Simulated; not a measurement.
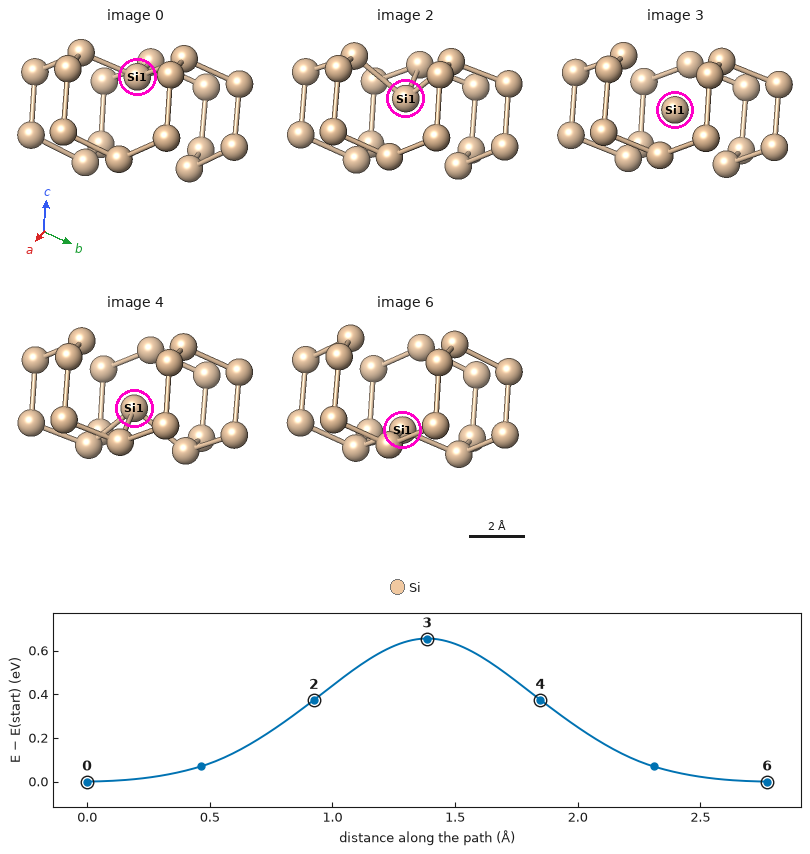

A search for the minimum-energy path of a defect cell of composition Si (cell charge +2) (31 atoms in the cell) by the nudged elastic band. Images are numbered from 0 (start) to 6 (end). A ball-and-stick model of the atoms within 4.2 Å of the middle of the path, seen slightly off an axis. The moving atom is ringed, with any periodic copies. Bonds to atoms that aren't drawn are left out.

Method: DFT PBEsol, scalar-relativistic, plane waves, PAW. Set-up: plane-wave cutoff 420 eV; k-point mesh 2 × 2 × 2; Gaussian smearing 0.02 eV; 5 movable images; climbing image.

Q: What happens along the path, and what is the barrier?

A: A Si atom travels furthest, 2.45 Å from end to end, along −c, on a straight line. At the highest image its nearest neighbour (Si) is 2.81 Å away, against 2.35 Å at the start, and the surrounding atoms stand up to 0.17 Å off the mean of their end positions. Breaking: 3 Si–Si (2.35 → 3.92 Å). Forming: 3 Si–Si (3.92 → 2.35 Å). The two ends have the same energy, and the highest point, image 3, lies 0.66 eV above the start. The band converged in 3 iterations, with a climbing image at the top.

Limits of the set-up: the cell is charged, on a uniform background, and energies carry no finite-size correction.

Cost: 3.1 min on 8 threads of Intel(R) Xeon(R) Processor @ 2.50GHz (Skylake/Cascade Lake), on a shared host, peak memory 3.6 GiB.
